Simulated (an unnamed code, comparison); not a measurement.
System: NiBi₃ (orthorhombic CaLiSi2-type), space group Pnma (No. 62).

Computed with the unnamed code: density functional and related methods for the ideal system with static nuclei, beside a published experiment.

method LDA; wave cutoff 420 eV; k mesh 4x10x4.

The measurement: powder XRD, Rietveld refinement; powder.

Predict the comparison of calculated and measured values of the lattice constant. The cases: a; b; c.

The mean deviation, computed less measured, is −0.16 Å and the mean absolute deviation 0.16 Å; every computed value is too low. The largest miss is that of c: 11.19 computed against 11.48 Å measured. The values, computed (measured): a 8.72 (8.88); b 4.06 (4.10); c 11.19 (11.48).

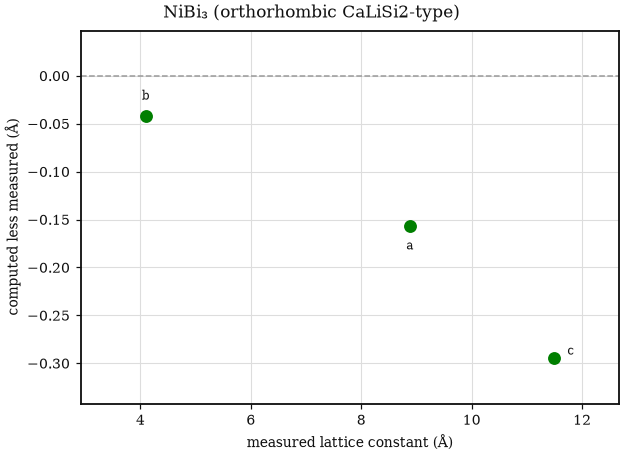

The deviations are plotted against the measured values.

Notes kept with the whole set of runs made for this paper; some concern runs or levels that aren't shown here:
- Cells, moduli and phonons were computed without spin-orbit coupling.
- Plain PBE (with or without D3, U or spin-orbit coupling) is not among the levels shown.
- r2SCAN is not among the levels shown.

Cost: 5 of the runs behind this (unnamed code; inputs of 16 atoms) took 7.7 s to 6.3 min of wall time each (median 99 s), on 8 threads of Arm Neoverse V1 or Arm Neoverse V2. For example: LDA single point, 8.4 s; LDA cell relaxation (2 runs), 99 s to 6.3 min each. Each time covers all that its run computed. The hosts were shared with other jobs. The unnamed code was a development build.
